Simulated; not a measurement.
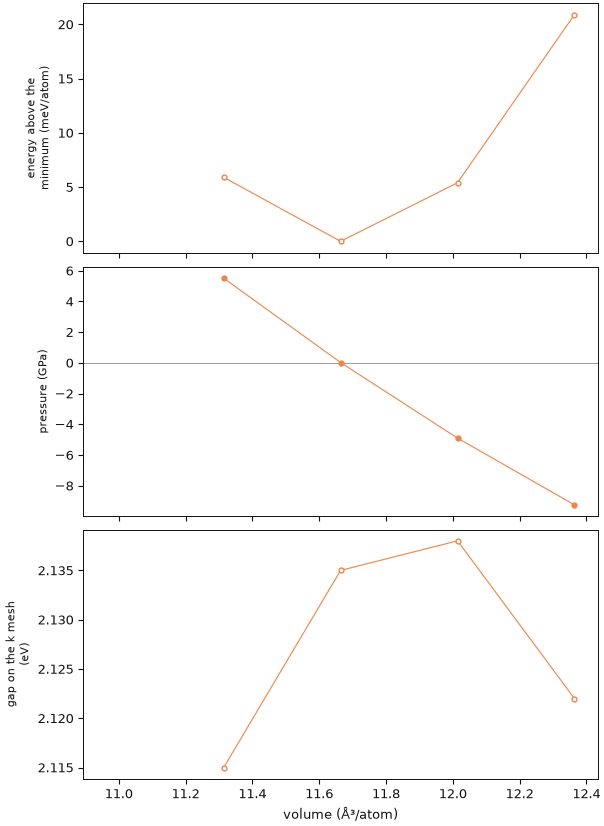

The picture above shows the energy above the minimum, pressure and gap on the k mesh against volume for TiO₂, space group I4_1/amd (No. 141).

Cell as given: a = 5.543 Å, b = 5.543 Å, c = 5.543 Å, α = 139.92°, β = 139.92°, γ = 57.98°; 6 atoms.

Computed with an electronic-structure code: third-order Birch-Murnaghan fit to density functional energies at scaled volumes of the given relaxed cell, shape and atoms relaxed at each volume (as far as symmetry leaves them free); energies count from the fitted minimum; plane waves with PAW datasets, Γ-centred k mesh. Level: PBE, no spin polarisation.

- wave cutoff: 420 eV
- k mesh: 10×10×10
- occupations: Gaussian
- smearing width: 0.02 eV

The point at volume 10.964 Å³/atom is left out of the plot. What does the calculation give there?

```tsv
volume (Å³/atom)	energy above the minimum (meV/atom)	pressure (GPa)	gap on the k mesh (eV)
10.964	24.4	11.58	2.076
```

Timing: 5 of the runs behind this (inputs of 6 atoms) needed 28 to 59 s of wall time each (median 57 s), on 2 threads of Intel Xeon at 2.7 GHz. The hosts were shared, and the program was a development build.
